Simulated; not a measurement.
# Sb (Im-3m): convergence with n extra bands

Aim: find how far n extra bands must go before the results for Sb settle, at r2SCAN. This setting moves, with any that are tied to it; all else stays.

Everything below comes from runs of the program. Logs are shortened: lines on timing, memory, paths and dates and some standing lists are left out, and cuts for length are marked.

### 1 The crystal as given

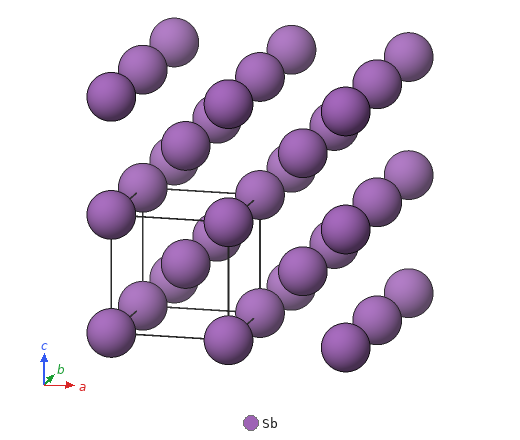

The structure, seen slightly off an axis (antimony purple).

This isn't the form of Sb at room conditions, which is rhombohedral.

### 2 With n extra bands 1

Contents of input.yaml:

```yaml
crystal:
  lattice:
    - [-1.8713408863, 1.8713408863, 1.8713408863]
    - [1.8713408863, -1.8713408863, 1.8713408863]
    - [1.8713408863, 1.8713408863, -1.8713408863]
  atoms:
    - { symbol: Sb, position: [0.0, 0.0, 0.0] }
hamiltonian:
  xc: r2scan
  pseudopotentials: { kind: nc, accuracy: standard }
kpoints:
  mp_grid: { grid: [8, 8, 8] }
scf:
  occupations: { method: fermi_dirac, width: 0.05 }
  n_extra_bands: 1
output:
  forces: true
  stress: true
  eigenvalues: true
```

Potentials or basis: PseudoDojo standard (PBE files).

On the command line:

```
$ dft run input.yaml --threads 2 --pin off --max-ram 5632MiB --backend cpu --events-out ev --progress --plain --runs-dir out
```

Run time: 2.3 s. Hardware: 2 threads of Arm Neoverse V1, shared host; peak memory 0.42 GiB.

Results:

```
Free energy            : -2512.5817 eV
Pressure               : 1.1 GPa
Band gap on the k mesh : none (metal or under the smearing width)
```

### 3 With n extra bands 2

Edit input.yaml of step 2 so:

```diff
@@ -14,3 +14,3 @@
   occupations: { method: fermi_dirac, width: 0.05 }
-  n_extra_bands: 1
+  n_extra_bands: 2
 output:
```

Potentials or basis: PseudoDojo standard (PBE files).

On the command line:

```
$ dft run input.yaml --threads 2 --pin off --max-ram 5632MiB --backend cpu --events-out ev --progress --plain --runs-dir out
```

Run time: 2.1 s. Hardware: 2 threads of Arm Neoverse V1, shared host; peak memory 0.42 GiB.

What came out:

```
Free energy            : -2512.5817 eV
Pressure               : 1.1 GPa
Band gap on the k mesh : none (metal or under the smearing width)
```

### 4 With n extra bands 4

Edit input.yaml of step 3 so:

```diff
@@ -14,3 +14,3 @@
   occupations: { method: fermi_dirac, width: 0.05 }
-  n_extra_bands: 2
+  n_extra_bands: 4
 output:
```

On the command line:

```
$ dft run input.yaml --threads 2 --pin off --max-ram 5632MiB --backend cpu --events-out ev --progress --plain --runs-dir out
```

It took 2.6 s on 2 threads of Arm Neoverse V1, shared host; peak memory 0.42 GiB.

What came out:

| Property | Result |
| --- | --- |
| Free energy | -2512.5817 eV |
| Pressure | 1.1 GPa |
| Band gap on the k mesh | none (metal or under the smearing width) |

### 5 With n extra bands 8

Edit input.yaml of step 4 so:

```diff
@@ -14,3 +14,3 @@
   occupations: { method: fermi_dirac, width: 0.05 }
-  n_extra_bands: 4
+  n_extra_bands: 8
 output:
```

On the command line:

```
$ dft run input.yaml --threads 2 --pin off --max-ram 5632MiB --backend cpu --events-out ev --progress --plain --runs-dir out
```

Wall time 2.7 s (2 threads of Arm Neoverse V1, shared host); peak memory 0.42 GiB.

It converged, with:

```
Free energy            : -2512.5817 eV
Pressure               : 1.1 GPa
Band gap on the k mesh : none (metal or under the smearing width)
```

### 6 With n extra bands 16

Edit input.yaml of step 5 so:

```diff
@@ -14,3 +14,3 @@
   occupations: { method: fermi_dirac, width: 0.05 }
-  n_extra_bands: 8
+  n_extra_bands: 16
 output:
```

Potentials or basis: PseudoDojo standard (PBE files).

On the command line:

```
$ dft run input.yaml --threads 2 --pin off --max-ram 5632MiB --backend cpu --events-out ev --progress --plain --runs-dir out
```

It took 3.4 s on 2 threads of Arm Neoverse V1, shared host; peak memory 0.43 GiB.

The run converged. Its results:

- Free energy: -2512.5817 eV
- Pressure: 1.1 GPa
- Band gap on the k mesh: none (metal or under the smearing width)

### 7 With n extra bands 32

Edit input.yaml of step 6 so:

```diff
@@ -14,3 +14,3 @@
   occupations: { method: fermi_dirac, width: 0.05 }
-  n_extra_bands: 16
+  n_extra_bands: 32
 output:
```

Potentials or basis: PseudoDojo standard (PBE files).

On the command line:

```
$ dft run input.yaml --threads 2 --pin off --max-ram 5632MiB --backend cpu --events-out ev --progress --plain --runs-dir out
```

Output:

```text
Warning: hamiltonian.xc reads the kinetic-energy density τ on the library's norm-conserving files, and those of Sb were made for PBE. This build holds files of Sb that were made for r²SCAN, which a deck under this functional can read where it names no table (hamiltonian.pseudopotentials.accuracy or source), types no xc_functional and has no exact exchange, max_exx_coeff or level of output.embedding that keeps them out. To compare such runs, type hamiltonian.pseudopotentials: {kind: paw, frozen_core: stored} on both or, where PAW refuses one, {kind: nc, accuracy: standard}
Warning: RAYON_NUM_THREADS=2 ignored (pool sized by the plan → 2); use --threads N
scf.n_extra_bands = 32 over 8 filled bands (N_el = 15.0): the run solves 40 bands
Engine: dft, aarch64-unknown-linux-gnu
Pseudopotentials: kind: nc
Pseudopotential: Sb, nc, valence charge 15, recommended cutoff 1088.45545 eV (normal), Sb.nc.paw (PseudoDojo's, or run here from an input of PseudoDojo's; its table is named by hamiltonian.pseudopotentials.accuracy)
Functional definition: r2SCAN
  parameter k0 = 0.174
  parameter k1 = 0.065
  parameter a1 = 4.9479
  exchange = r2scan_x(k0 = k0, k1 = k1, a1 = a1)
  correlation = r2scan_c
Crystal: 1 atoms, lattice volume = 26.213 Å³
Basis set: ecut = 1088.45545 eV, 2123 PW (Γ), exchange–correlation on 144×144×144 points (64 copies of the dense FFT grid, shifted against one another)
Bands: 40, of which v1, the nominal top of the filled ones, is band 8 counted from 1 (7 counted from 0)
Symmetry: 48 space group operations
Space group: Im-3m (ITA 229), of the structure as read, at distance tolerance 3.0e-5 Å
k-points: 29 of 512
Non-local potential: Sb, projectors of the file, l = 0: 2, l = 1: 2, l = 2: 2, l = 3: 2
Initial density: superposition of atomic densities (chi_scale 0.1, normalization cell)
[... 14 lines left out ...]
Internal energy: -2512.575948 eV  (E = F + TS)
E sigma→0 (E₀):  -2512.578823 eV
Entropy (-TS):   -0.005751 eV (-5.751 meV/atom)
Fermi energy:    12.179132 eV
--- Per-component energies (eV) ---
  E_band       = -139.690438
  E_kinetic    = 1452.497625
  E_local      = -957.816173  (includes V_loc(G=0)·N_el)
  E_nonlocal   = -1307.939835
  E_hartree    = 532.812062
  E_xc         = -656.945467
  E_vxc        = -429.750754  (∫ρ·V_xc dr)
  E_vtau       = 37.696008  (kinetic-family band-sum trace: ∫τ·v_τ [+ j·A + Jᵃ·Aᵃ] dr)
  E_ewald      = -1575.184159
  E_smearing   = -0.005751  (= −TS)
  E_closure    = 0.000000  (closes the sum)
  Σ components = -2512.581699   (vs F -2512.581699, Δ=0.00e0)
--- Forces (eV/Å), atoms counted from 1 ---
  atom   1  Sb    -0.00000000    -0.00000000     0.00000000
  max |Σ_I F_I| component: 3.39e-32 eV/Å
--- Stress (GPa, compression-positive) ---
        1.112908      -0.000000      -0.000000
       -0.000000       1.112908       0.000000
       -0.000000       0.000000       1.112908
  P = ⅓ Tr σ = 1.1129 GPa (11.129 kbar)
--- Band table (eV; the first three rows and the last of 29) ---
  k-point 0: bands = ["-17.3559", "-17.3559", "-17.3559", "-17.2683", "-17.2683", "-1.4813", "18.0897", "18.0897", "18.0897", "24.4295", "24.4295", "24.4295", "25.0788", "25.0788", "25.0788", "26.1620", "26.7471", "26.7471", "40.2086", "40.2086", "40.2086", "45.6124", "47.3274", "47.3274", "49.5071", "52.2166", "52.2166", "52.2166", "57.2714", "57.2714", "57.2714", "66.9527", "66.9527", "66.9527", "67.8068", "67.8068", "67.8068", "70.3737", "70.3738", "71.4671"]
  k-point 1: bands = ["-17.3597", "-17.3488", "-17.3348", "-17.2727", "-17.2694", "-1.1307", "15.8108", "17.1052", "17.8278", "22.4429", "22.6686", "24.5053", "25.6385", "25.9589", "27.4419", "27.8149", "28.5569", "30.2728", "38.5843", "38.7451", "40.4838", "45.3952", "47.1758", "47.3883", "50.8348", "51.5189", "52.0282", "52.3615", "56.1262", "57.8972", "58.2387", "63.4853", "65.0318", "65.2159", "65.6132", "66.0795", "67.0787", "68.0205", "69.6098", "69.6574"]
  k-point 2: bands = ["-17.3689", "-17.3355", "-17.2832", "-17.2798", "-17.2719", "-0.0912", "11.9027", "15.5192", "17.1877", "20.8139", "21.2187", "24.7745", "26.4257", "29.1403", "30.6587", "31.1806", "31.7668", "35.7029", "35.7239", "35.7730", "41.1660", "44.5303", "46.6755", "46.7297", "49.0442", "51.6560", "52.1359", "53.1423", "53.6955", "57.2631", "58.2421", "60.0612", "61.1830", "61.8020", "63.8878", "64.5030", "65.2327", "67.8927", "69.7944", "70.4874"]
  k-point 28: bands = ["-17.3596", "-17.3596", "-17.2228", "-17.2228", "-17.2228", "6.3633", "10.0405", "10.0405", "10.0405", "15.8699", "15.8699", "30.7903", "33.1755", "33.1755", "33.1755", "35.5242", "35.5242", "35.5242", "40.4931", "42.8108", "42.8108", "42.8108", "47.5830", "47.5830", "47.5830", "57.6395", "57.6395", "57.6395", "57.6930", "57.6930", "57.6930", "58.0450", "58.0450", "58.7983", "58.7983", "59.3745", "59.3745", "59.3745", "60.7550", "61.2958"]
```

Wall time 4.7 s (2 threads of Arm Neoverse V1, shared host); peak memory 0.45 GiB.

Results:

* Free energy: -2512.5817 eV
* Pressure: 1.1 GPa
* Band gap on the k mesh: none (metal or under the smearing width)

### 8 Summary

| n extra bands | energy less the tightest run, at zero smearing (meV/atom) | SCF cycles | CPU time (s) | peak memory (GiB) |
| --- | --- | --- | --- | --- |
| 1 | 0.00 | 5 | 4.5 | 0.42 |
| 2 | 0.00 | 5 | 4 | 0.42 |
| 4 | 0.00 | 6 | 5 | 0.42 |
| 8 | 0.00 | 6 | 5.2 | 0.42 |
| 16 | 0.00 | 6 | 6.6 | 0.43 |
| 32 | 0.00 | 6 | 9.3 | 0.45 |

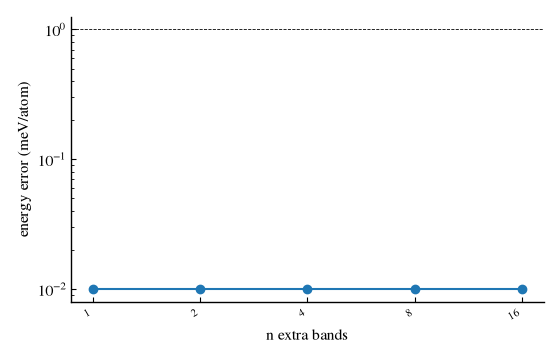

Size of the energy error against the tightest run, which is left out; errors under 0.01 meV/atom are drawn at 0.01, and the dashed line marks 1 meV/atom.

Against the tightest run, the energy stays within 1 meV/atom from 1 on. The tightest run that finished is the yardstick and may itself not be fully converged.

Caveats: the meta-GGA runs on potentials made for a GGA; the potentials were made for another functional, which shifts forces and pressure.
